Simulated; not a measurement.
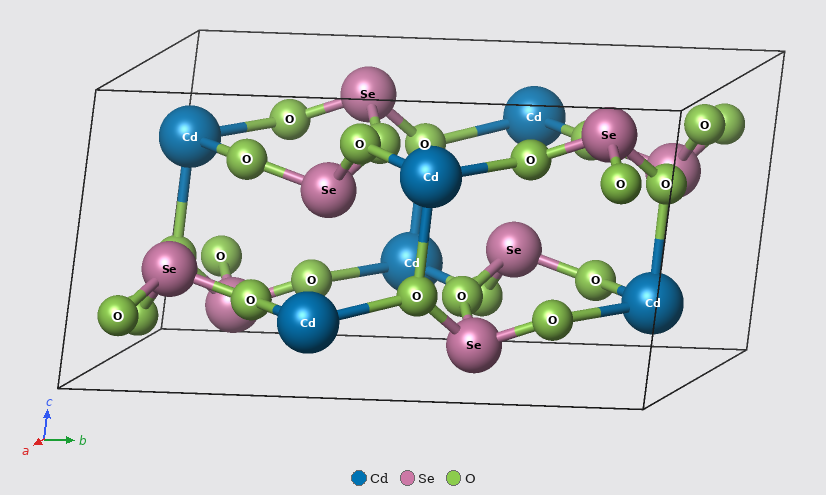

The crystal in a ball-and-stick representation, seen slightly off an axis. The edges of the conventional unit cell are marked.

Edges and angles: a = 8.15 Å, b = 11.49 Å, c = 6.11 Å, α = 90.00°, β = 119.38°, γ = 90.00°.

Treated as bonds: Cd–O up to 2.73 Å, O–Se up to 2.16 Å (cut-off distances).

The composition is CdSe₂O₅.

### Lattice type?

Base-centred monoclinic.

### To which atoms is each Se bonded?

Each Se has three O in a trigonal pyramidal arrangement at about 1.7 to 1.8 Å.

### How do the bonded atoms link up through the crystal?

The bonds build a three-dimensional framework.

The model is a measured structure from the Crystallography Open Database, scaled to 104.6 % of the listed volume; its atoms and cell weren't optimised. A calculation with the program used it as input.

Time and hardware: the run behind this (16 atoms in its input) took 76 s (wall time) on 2 threads (processor not recorded). The program was a development build.
